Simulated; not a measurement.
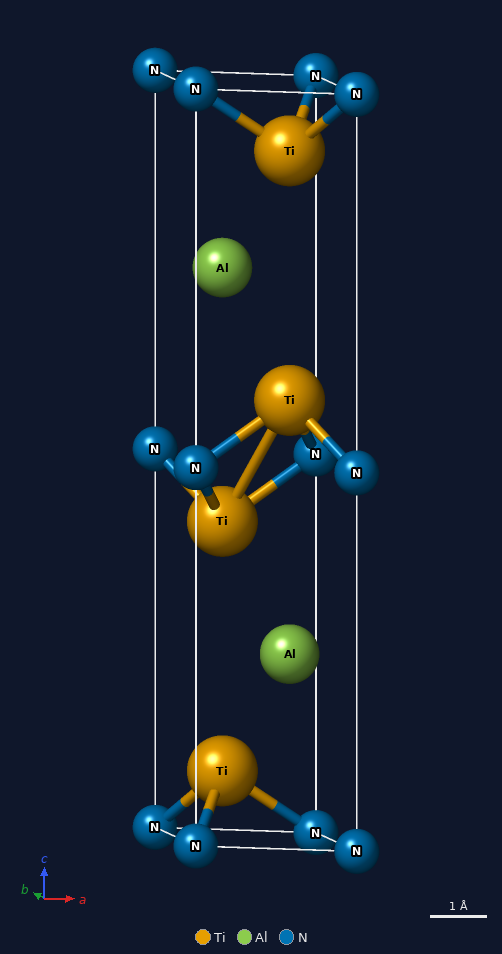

Ball-and-stick representation of a periodic structure, projected slightly off an axis. The lines enclose the simulation cell; boundary atoms appear with their images.

Input for the calculation:
```yaml
crystal:
  lattice:
    - [2.9934781247, 2.9e-09, 0.0]
    - [-1.4967390649, 2.5924281002, 0.0]
    - [0.0, 0.0, 13.6461881063]
  atoms:
    - { symbol: Ti, position: [0.3333333333, 0.6666666667, 0.0851692505] }
    - { symbol: Ti, position: [0.6666666667, 0.3333333333, 0.5851692505] }
    - { symbol: Ti, position: [0.6666666667, 0.3333333333, 0.9148307495] }
    - { symbol: Ti, position: [0.3333333333, 0.6666666667, 0.4148307495] }
    - { symbol: Al, position: [0.3333333333, 0.6666666667, 0.75] }
    - { symbol: Al, position: [0.6666666667, 0.3333333333, 0.25] }
    - { symbol: "N", position: [0.0, 0.0, 0.0] }
    - { symbol: "N", position: [0.0, 0.0, 0.5] }
basis:
  ecutwfc: 420
kpoints:
  mp_grid: { grid: [12, 12, 4] }
  band_path:
    path:
      - [[0.0, 0.0, 0.0], [0.5, 0.0, 0.0], [0.33333333, 0.33333333, 0.0], [0.0, 0.0, 0.0], [0.0, 0.0, 0.5], [0.5, 0.0, 0.5], [0.33333333, 0.33333333, 0.5], [0.0, 0.0, 0.5]]
      - [[0.5, 0.0, 0.5], [0.5, 0.0, 0.0]]
      - [[0.33333333, 0.33333333, 0.5], [0.33333333, 0.33333333, 0.0]]
    npoints: 14
hamiltonian:
  xc: pbe
scf:
  occupations: { method: gaussian, width: 0.1 }
  n_extra_bands: 20
output:
  forces: true
  stress: true
  eigenvalues: true
  populations: true
  dos: { projected: true, de: 0.02, nscf_kmesh: { grid: [15, 15, 5] } }
  bader: true
  write_density: true
  write_potential: true
  elf: true
  volumetric_format: npy
```
Run as:
```sh
dft run input.yaml --threads 1 --pin off --max-ram 2560MiB --backend cpu --events-out ev --progress --plain --runs-dir out
```

The numbers come from an electronic-structure code, DFT PBE, scalar-relativistic, plane waves, PAW, using a cutoff energy of 420 eV, a 12×12×4 grid in reciprocal space, Gaussian smearing of 0.1 eV, no spin polarisation.

How are the electrons shared out in a Bader analysis?

Answer. Ti +1.28 e; Al -0.74 e; N -1.81 e.

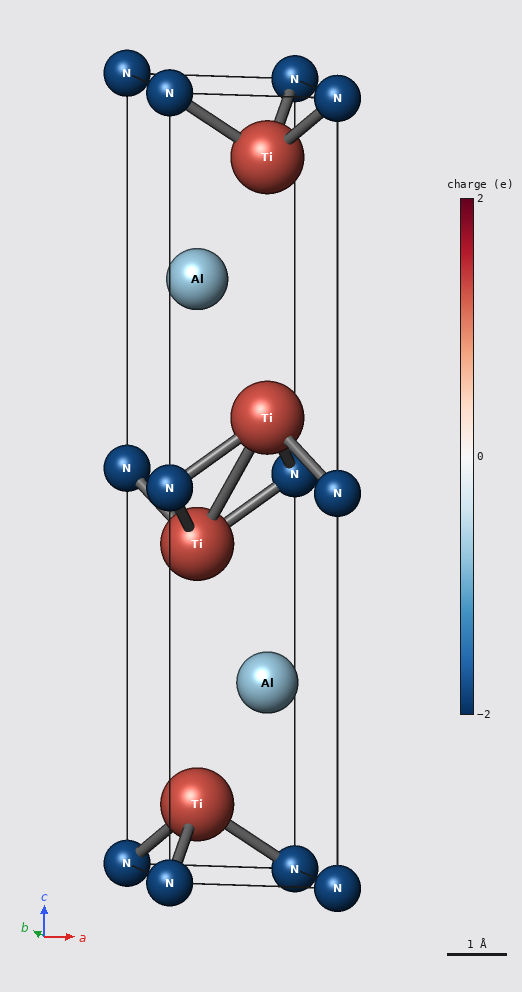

The atoms coloured by those charges.

The structure was taken from a structure listed in the Materials Project. Earlier steps of the study, as a rule a relaxation of our own, may have changed the cell and positions, so they can lie some per cent off the listed ones. An electronic-structure calculation with the program was run on it.

The PBE single point behind this (8 atoms in its input) took 1.7 min of wall time on one thread of Arm Neoverse V1, with a peak memory of 0.65 GiB. The host was shared, so the time is rough. The program was a development build.
